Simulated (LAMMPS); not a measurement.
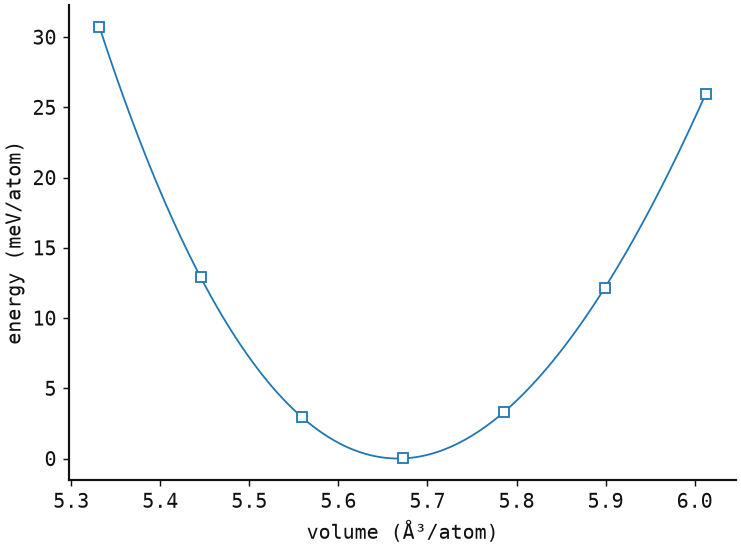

The figure shows the energy against volume.

How it was computed, with LAMMPS 22 Jul 2025 update 4: interatomic potential or force field; energies at scaled volumes of the given cell, shape and fractions fixed unless a setting frees them, counted from the fit's minimum, third-order Birch-Murnaghan fit.

Q: For which of these solids was it computed?
A. Si, P6_3/mmc (No. 194)
B. C, P6_3/mmc (No. 194)
C. AlCu₃, Fm-3m (No. 225)

A: B, C: energy from 0.01 meV/atom to 30.71 meV/atom, V0 5.667 Å³/atom, B0 442 GPa. The others give: Si, energy from 0.23 meV/atom to 24.41 meV/atom, V0 20 Å³/atom, B0 99.1 GPa; AlCu₃, energy from 0 meV/atom to 193 meV/atom, V0 11.81 Å³/atom, B0 110 GPa.

For AlCu₃, limits of the calculation: cross terms by mixing rule.

For C, limits of the calculation: the atomic fractions, and in a volume scan the shape, are frozen while scaling, which makes layered, chain and framework solids too stiff.

For Si, limits of the calculation: the atomic fractions, and in a volume scan the shape, are frozen while scaling, which makes layered, chain and framework solids too stiff.

Time and hardware: 3 timed runs behind this needed 0.09 to 0.21 s of wall time each, on one thread of Arm Neoverse N1 or Arm Neoverse V1. Launch command: `lmp -in in.lammps -log none -nocite`. The hosts were shared with other jobs, which can slow a run.
